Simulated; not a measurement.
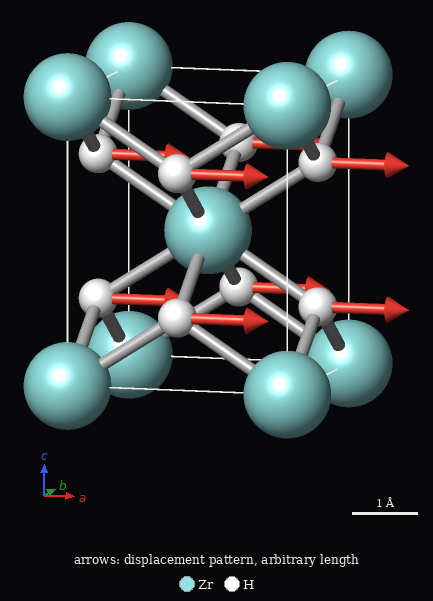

The lowest optical mode of a crystal of ZrH$_{2}$, space group I4/mmm (No. 139), at the zone centre. The red arrows are the displacements of the atoms (eigenvector over the root of the mass), of arbitrary overall length and sign. Style: ball-and-stick. Shown: the conventional cell (2 times the calculation's cell), slightly off an axis. Lengths and directions refer to the drawn axes.

All numbers below come from DFT PBE, scalar-relativistic, plane waves, PAW.

Input
```yaml
crystal:
  lattice:
    - [-1.7561486804, 1.7561486804, 2.2450643422]
    - [1.7561486804, -1.7561486804, 2.2450643422]
    - [1.7561486804, 1.7561486804, -2.2450643422]
  atoms:
    - { symbol: Zr, position: [0.0, 0.0, 0.0] }
    - { symbol: H, position: [0.25, 0.75, 0.5] }
    - { symbol: H, position: [0.75, 0.25, 0.5] }
basis:
  ecutwfc: 420
kpoints:
  mp_grid: { grid: [18, 18, 18] }
hamiltonian:
  xc: pbe
scf:
  occupations: { method: fermi_dirac, width: 0.15 }
output:
  eigenvalues: true
phonons:
  method: dfpt
  eigenvectors: true
```

Launched with:
```bash
dft run input.yaml --threads 1 --pin off --max-ram 2560MiB --backend cpu --events-out ev --progress --plain --runs-dir out
```

The frequencies depend somewhat on the k-mesh and the smearing.

Q: Is this crystal at a minimum with respect to the drawn distortion?

A: Yes: this softest mode has a real frequency, and so have all others here. That speaks for this wave vector alone: the rest of the zone wasn't checked in this run. This is the E_u mode (doubly degenerate; one member of the set is drawn) at 30.6 THz, the lowest optical level, infrared-active by symmetry. The Zr atoms hardly move; the H sublattice moves as a whole against them, along a; it stretches the shortest H–Zr bonds (2.08 Å); the kinetic energy is shared as H 98 %, Zr 2 %. The crystal is a metal, so free carriers screen the infrared response.

Time and hardware: a run of the PBE phonon calculation behind this took 1.9 min on one thread of Intel Xeon Platinum 8259CL (Skylake/Cascade Lake), with a peak memory of 1.1 GiB. The host was shared, and the program was a development build.
